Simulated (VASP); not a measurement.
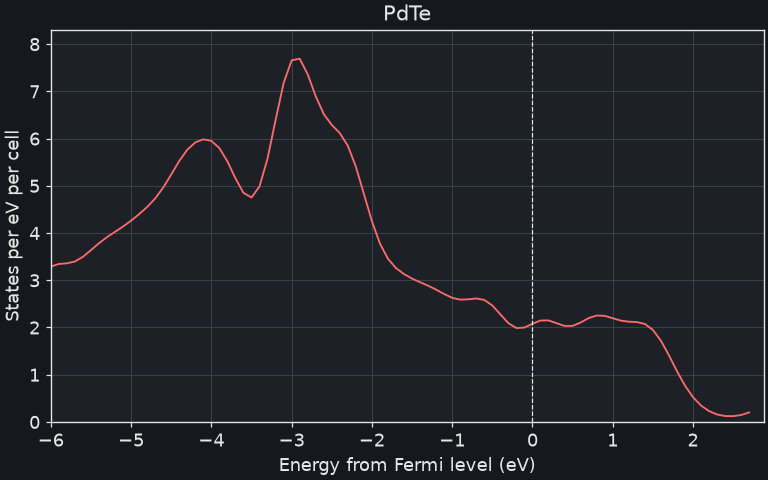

Density of states. Energies are counted from the Fermi level. The DOS curve is built from the levels of the k mesh with Gaussians 0.55 eV wide, which also blur the band edges; ripples of that width can come from the mesh.

Structure: NiAs-type PdTe, space group P6_3/mmc, 4 atoms in the cell; a = 4.159 Å, c = 5.612 Å (hexagonal axes).

Computed with VASP 6.6.1: PBEsol, VASP PAW PBE potentials, release 64 (Te, Pd), no spin polarisation, no spin-orbit coupling, 12×12×7 k mesh, 520 eV cutoff, Methfessel-Paxton smearing of 0.1 eV.

> What is the density of states at the Fermi level?

It is a metal. The density of states at the Fermi level is about 2.1 per eV and cell (mean within 0.25 eV), or 0.52 per atom.

The PAW data sets were made with another functional. Spin-orbit coupling is left out, which matters for Te. The cell was derived from a database entry in an earlier step, so it needn't be the measured one.

Timing: the PBEsol band structure behind this (4 atoms in its input) took 48 s (wall time) on 4 MPI ranks of Intel Xeon Platinum 8559C (Emerald Rapids). Launch command: `mpirun -np 4 vasp_std > vasp.out`. The host was shared with other jobs, which can slow a run.
